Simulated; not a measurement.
The cell of CuW7O24 in space group I4/mmm. Source of the atomic positions: the geometry relaxed in a fixed cell with the program, DFT PBE, scalar-relativistic, plane waves, PAW.

```cif
data_structure
_symmetry_space_group_name_H-M 'I4/mmm'
_symmetry_Int_Tables_number 139
_cell_length_a 10.8219
_cell_length_b 10.8219
_cell_length_c 7.6523
_cell_angle_alpha 90.000
_cell_angle_beta 90.000
_cell_angle_gamma 90.000
_cell_volume 896.19
loop_
_atom_site_label
_atom_site_type_symbol
_atom_site_symmetry_multiplicity
_atom_site_Wyckoff_symbol
_atom_site_fract_x
_atom_site_fract_y
_atom_site_fract_z
_atom_site_occupancy
Cu1 Cu 2 b 0.00000 0.00000 0.50000 1
W1 W 2 a 0.00000 0.00000 0.00000 1
W2 W 8 h 0.24184 0.75816 0.50000 1
W3 W 4 c 0.50000 0.00000 0.00000 1
O1 O 4 d 0.50000 0.00000 0.25000 1
O2 O 8 f 0.25000 0.25000 0.75000 1
O3 O 4 e 0.00000 0.00000 0.75730 1
O4 O 16 l 0.37534 0.12405 0.00000 1
O5 O 8 h 0.12588 0.87412 0.50000 1
O6 O 8 h 0.12613 0.87387 0.00000 1
```

Take as void every point where the procrystal density (the sum of the densities of spherically averaged neutral Hartree-Fock atoms) is below 0.003 e/bohr³. From Rb on the atoms have core potentials, so only their outer electrons count. What do the voids look like?

Answer. The voids take about 4.7 % of the cell (42 Å³ of 896.2 Å³) and are bounded by about 150 Å² of surface per cell. They are isolated pockets that do not connect across cells.

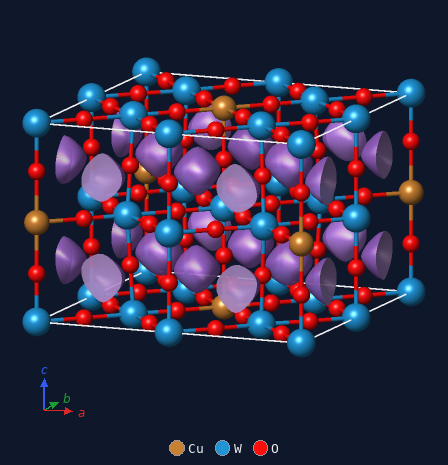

The voids drawn in 1×1×1 cells, view slightly off an axis. Pale faces close the region where the drawn box cuts it.

Cost: a run of the PBE relaxation behind this (32 atoms in its input) took 3.7 min of wall time on 4 threads of Arm Neoverse V2, with a peak memory of 1.7 GiB. Command: `dft run input.yaml --threads 4 --pin off --max-ram 8192MiB --backend cpu --events-out ev --progress --plain --runs-dir out`. The host was shared, and the program was a development build.
